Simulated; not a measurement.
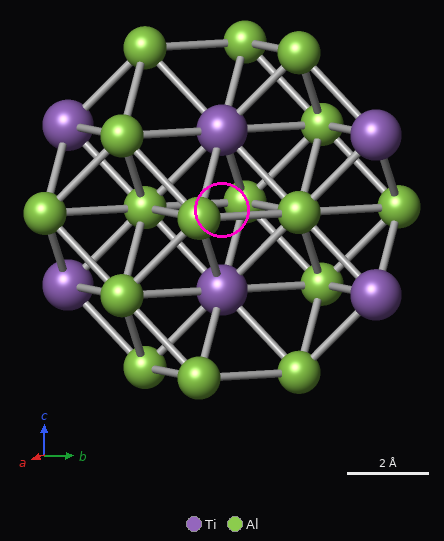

Perfect TiAl$_{3}$. The picture is a ball-and-stick view of the atoms within 4.6 Å of one point, in a slice 4.2 Å thick across the line of sight, seen slightly off an axis.

Method: DFT PBE, scalar-relativistic, plane waves, PAW. Settings: plane-wave cutoff 420 eV; k-point mesh 7 × 7 × 7; occupations gaussian; smearing width 0.1 eV; no spin polarisation. The cell is small and the k-mesh coarse, so the numbers are rough. The axes drawn are those of the host's conventional cell.

An extra hydrogen atom is put between the host's atoms (an interstitial) at the ringed place, in charge state 0. The supercell has 16 sites, and the atoms are relaxed at the host's cell.

How do the neighbours respond?

Answer. The H atom starts with 4 Al at 1.99 Å, 2 Ti at 1.99 Å around its place and ends with 2 Ti at 1.93 Å, 4 Al at 2.07 Å. Of the host's atoms, an aluminium atom moves furthest from its site, by 0.08 Å. Relaxing the atoms from the host's sites lowers the energy by 0.10 eV. At a tolerance of 0.02 Å the relaxed supercell has space group I4/mmm.

The relaxed defect, seen from the same direction:

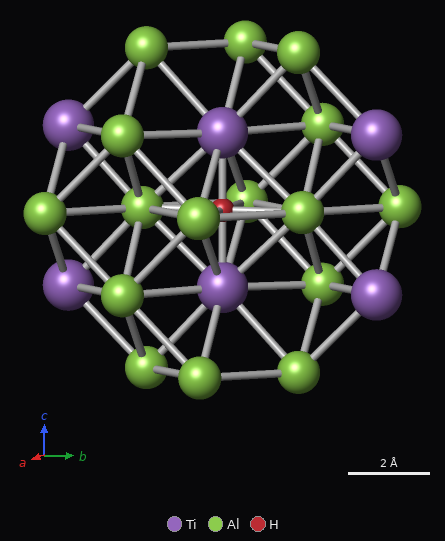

Wall-clock times, where recorded: PBE single point (16 atoms), 8.1 s; PBE relaxation (17 atoms), 67 s. They ran on 4 threads of Intel Xeon at 2.7 GHz. The times give a sense of scale, and aren't a controlled comparison. The machines were shared, and the program was a development build.
